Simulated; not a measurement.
System: Ta, space group Fm-3m (No. 225).

The given structure:
```xyz
1
Lattice="0.0000 2.1100 2.1100 2.1100 0.0000 2.1100 2.1100 2.1100 0.0000" Properties=species:S:1:pos:R:3 pbc="T T T"
Ta    0.0000    0.0000    0.0000
```

How it was computed, with an electronic-structure code: biaxial strain in the xy plane and strain along z of a crystal, fractional coordinates fixed, by plane-wave density functional theory with PAW datasets, free energies less that of the undisturbed cell, pressure positive in compression. Level: r2SCAN, no spin polarisation.

- wave cutoff: 500 eV
- k mesh: 20×20×20
- occupations: Gaussian
- smearing width: 0.15 eV
- k shift: (0, 0, 0) (mesh steps)
- start: as given

Predict the map of the energy change and pressure over strain zz and strain xx = yy. The grid: strain zz −0.08, −0.04, 0, 0.04, 0.08 ; strain xx = yy −0.08, −0.04, 0, 0.04, 0.08.

At the origin a neighbouring grid point lies 16 meV/atom lower, so the given structure isn't at the minimum of this landscape. The energy change is least, −77 meV/atom, at strain zz of −0.08 and strain xx = yy of 0.04, and largest, 764 meV/atom, at strain zz of −0.08 and strain xx = yy of −0.08. The pressure is least, −31 GPa, at strain zz of 0.08 and strain xx = yy of 0.08, and largest, 73 GPa, at strain zz of −0.08 and strain xx = yy of −0.08.

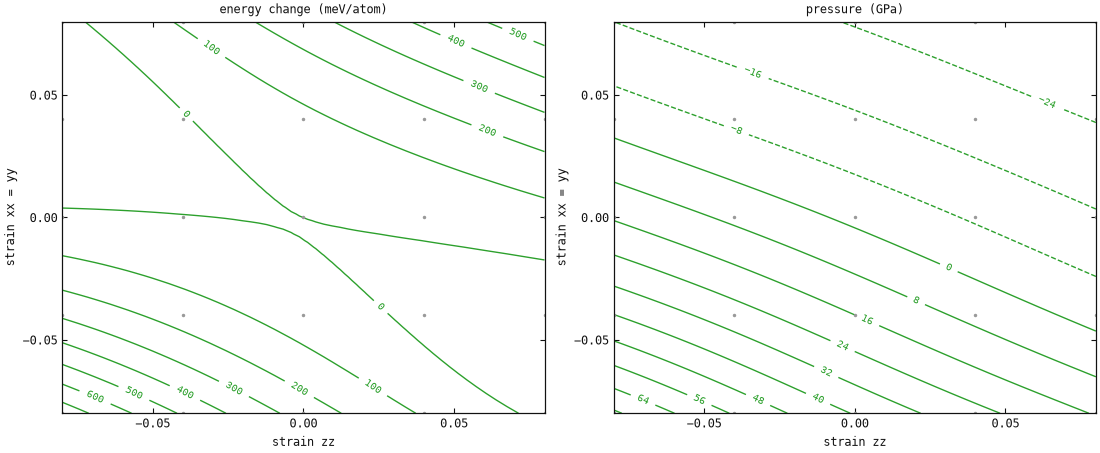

Caveats: reference crystal is not relaxed.

Cost: 25 of the runs behind this (r2SCAN single point) took 10 to 47 s of wall time each (median 30 s), on one thread of Intel Xeon at 2.5 GHz (Skylake/Cascade Lake). Launch command: `dft run input.yaml --threads 1 --pin off --max-ram 2560MiB --backend cpu --events-out ev --progress --plain --runs-dir out`. The hosts were shared with other jobs. The program was a development build.
